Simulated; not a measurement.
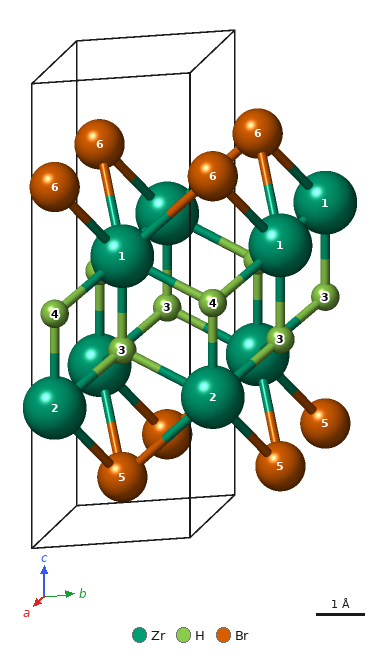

The starting point is solid ZrHBr (set up in P-3m1) in its unrelaxed database cell. Style: ball-and-stick. Shown: the cell of the calculation, repeated 2 × 2 × 1 with one cell outlined, slightly off an axis.

All numbers below come from DFT PBEsol, scalar-relativistic, plane waves, PAW. (plane-wave cutoff 420 eV; k-point mesh 12 × 12 × 4; occupations gaussian; smearing width 0.1 eV; no spin polarisation)

Change: The cell is strained by −1.1 % along c and −2.6 % across it (volume −6.3 %) and atoms are displaced by up to 0.09 Å (root mean square over those that move 0.06 Å) relative to the cell: Br6 0.01 Å along +c, H4 0.09 Å along −c, Zr1 0.05 Å along +c. No relaxation follows.

Question: What does the calculation give for the changed structure?

Answer: The energy changes by less than 1 meV per atom. Pressure: −4.2 GPa before, 1.2 GPa after. The principal stresses (compression positive) are 1.1 GPa along c and 1.3 GPa across it. The largest forces, 0.56 eV/Å, act on Zr1 and Zr2; on Zr1 it points along −c. The forces mostly point back along the displacements (cosine −0.86). It is metallic before and after. Among the bonded contacts that change: Br–Zr 2.763 → 2.686 Å, H–Zr 2.070 → 1.999 Å, H–Zr 2.176 → 2.184 Å. The space group stays P-3m1 (No. 164).

Drawn alike, the variant:

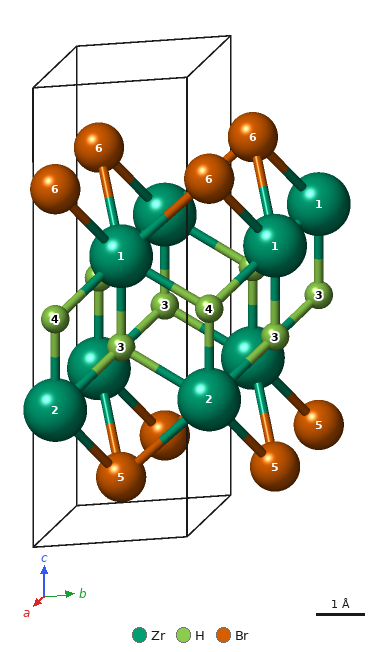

Timing: of two timed runs behind this (PBEsol single point; inputs of 6 atoms), the shorter took 5.3 s of wall time and the longer 6.6 s, on one thread (processor not recorded). Launch command: `dft run input.yaml --threads 1 --pin off --max-ram 1331MiB --backend cpu --events-out ev --progress --plain --runs-dir out`. The program was a development build.
